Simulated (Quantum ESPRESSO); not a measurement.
## Energy of FeO along an even scaling of the cell

System: FeO (2 atoms in the cell).
Method: Kohn-Sham DFT of a periodic cell, PBE, SSSP 1.3 efficiency PBE, spin-polarised (Quantum ESPRESSO 7.5).

The 7 runs differ only in the geometry, by an even scaling of the cell at fixed fractional positions. The structure derives from an entry of the Crystallography Open Database.

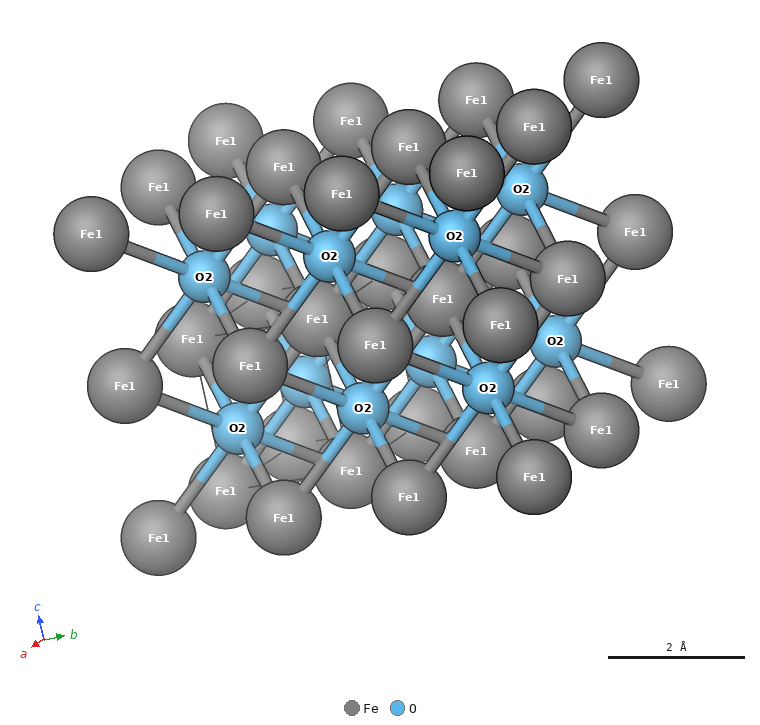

Figure 1. The structure of run 4 (ball-and-stick view of the reduced cell, repeated 2 × 3 × 2, seen slightly off an axis; atoms are numbered from 1 in the order of the input).

**Input file of run 4**
```
&CONTROL
  calculation = 'scf'
  prefix = 'pwscf'
  outdir = './tmp'
  pseudo_dir = './pseudo'
  tprnfor = .true.
  tstress = .true.
  disk_io = 'low'
/
&SYSTEM
  ibrav = 0
  nat = 2
  ntyp = 2
  ecutwfc = 64
  ecutrho = 782
  nbnd = 21
  occupations = 'smearing'
  smearing = 'fd'
  degauss = 0.00367493
  nspin = 2
  starting_magnetization(1) = 0.1875
  starting_magnetization(2) = 0
/
&ELECTRONS
  conv_thr = 4d-10
  electron_maxstep = 120
  mixing_beta = 0.3
/
ATOMIC_SPECIES
Fe    55.8450 Fe.pbe-spn-kjpaw_psl.0.2.1.UPF
O     15.9990 O.pbe-n-kjpaw_psl.0.1.UPF
CELL_PARAMETERS angstrom
   1.5188209023    0.8768916568    2.5195772846
  -1.5188209023    0.8768916568    2.5195772846
   0.0000000000   -1.7537833136    2.5195772846
ATOMIC_POSITIONS crystal
Fe     0.0000000000    0.0000000000    0.0000000000
O      0.5000000000    0.5000000000    0.5000000000
K_POINTS automatic
11 11 11 0 0 0
```

**File pp_density.in of run 4**
```
&INPUTPP
  prefix = 'pwscf'
  outdir = './tmp'
  filplot = 'density.dat'
  plot_num = 0
/
&PLOT
  nfile = 1
  filepp(1) = 'density.dat'
  iflag = 3
  output_format = 6
  fileout = 'density.cube'
/
```

**File pp_potential.in of run 4**
```
&INPUTPP
  prefix = 'pwscf'
  outdir = './tmp'
  filplot = 'potential.dat'
  plot_num = 11
/
&PLOT
  nfile = 1
  filepp(1) = 'potential.dat'
  iflag = 3
  output_format = 6
  fileout = 'potential.cube'
/
```

**File pp_spin.in of run 4**
```
&INPUTPP
  prefix = 'pwscf'
  outdir = './tmp'
  filplot = 'spin.dat'
  plot_num = 6
/
&PLOT
  nfile = 1
  filepp(1) = 'spin.dat'
  iflag = 3
  output_format = 6
  fileout = 'spin.cube'
/
```

Command:
```bash
OMP_NUM_THREADS=1 mpirun -n 2 pw.x -nk 2 -in pw.in > pw.out
OMP_NUM_THREADS=1 mpirun -n 1 pp.x -in pp_density.in > pp_density.out
OMP_NUM_THREADS=1 mpirun -n 1 pp.x -in pp_potential.in > pp_potential.out
OMP_NUM_THREADS=1 mpirun -n 1 pp.x -in pp_spin.in > pp_spin.out
```

Lattice vectors (Å) and fractional positions of run 4:
```
   1.518821    0.876892    2.519577
  -1.518821    0.876892    2.519577
   0.000000   -1.753783    2.519577
Fe  0.000000  0.000000  0.000000
O   0.500000  0.500000  0.500000
```

Run 3 has the same physical settings and fractional positions; its lattice vectors (Å) are:
```
   1.508627    0.871006    2.502667
  -1.508627    0.871006    2.502667
   0.000000   -1.742013    2.502667
```

**Results, with one run withheld**

```csv
run,volume per atom (Å³),"free energy per atom, from the lowest run given (meV)",pressure (GPa)
1,9.463,21.76,10.64
2,9.664,8.99,5.88
3,9.866,?,?
4,10.067,0.00,−2.21
5,10.268,2.68,−5.63
6,10.470,9.45,−8.69
7,10.671,19.99,−11.43
```

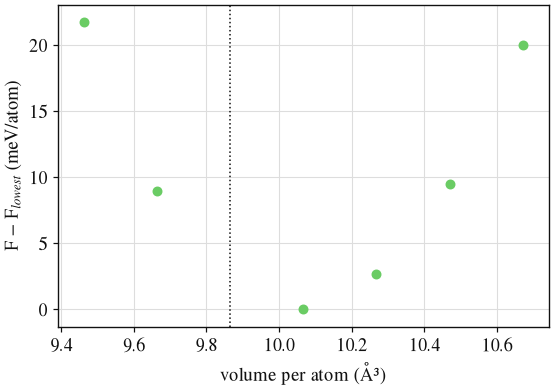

Figure 2. Free energy per atom of the runs given; the dotted line marks run 3.

What should run 3 give?

A cubic polynomial in V^(−2/3) (the Birch–Murnaghan form), fitted to the 6 runs given, misses them by at most 0.03 meV per atom. With x = V^(−2/3) − 0.21423 Å⁻², it reads F = 0.055302 − 302.62 x + 2.8174e+05 x² + 2.5112e+05 x³ (meV per atom). At run 3 it gives 1.92 meV per atom, and the run itself gives 1.94. The slope of the fit gives a pressure −dF/dV of 3.50 GPa there, and the run prints 1.60 GPa. The two needn't agree exactly: the fit is approximate, and the printed stress carries an error of its own. The fit has its minimum at 10.047 Å³ per atom, where V d²F/dV² gives 184 GPa. Cell shape and fractional positions are held, so this is the stiffness under even scaling; the relaxed bulk modulus wasn't computed.

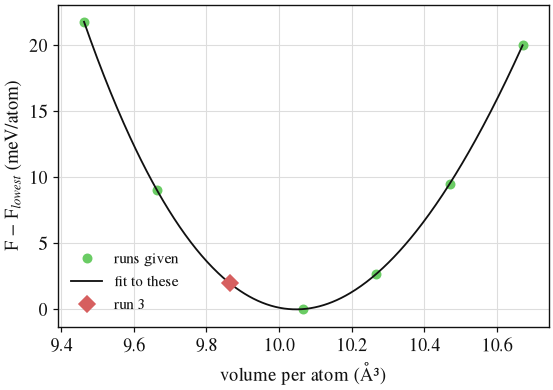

Figure 3. The fit and the withheld run.

**Some lines of the output (run 3)**
```
[...]
     total energy              =    -370.90653643 Ry
     total energy              =    -370.91131236 Ry
     total energy              =    -370.91212969 Ry
     total energy              =    -370.91223950 Ry
     total energy              =    -370.91226932 Ry
     total energy              =    -370.91228169 Ry
     total energy              =    -370.91228551 Ry
     total energy              =    -370.91228739 Ry
     total energy              =    -370.91228827 Ry
     the Fermi energy is    14.7520 ev
!    total energy              =    -370.91228912 Ry
     The total energy is F=E-TS. E is the sum of the following terms:
     Computing stress (Cartesian axis) and pressure
          total   stress  (Ry/bohr**3)                   (kbar)     P=       16.05
```

Notes on the run: negative rho.

Timing: 7 timed runs behind this (PBE single point; inputs of 2 atoms) took 67 s to 5.3 min of wall time each (median 4.4 min), on 2 threads or MPI ranks of Arm Neoverse V1 or Intel Xeon Platinum 8259CL (Skylake/Cascade Lake). The hosts were shared with other jobs.
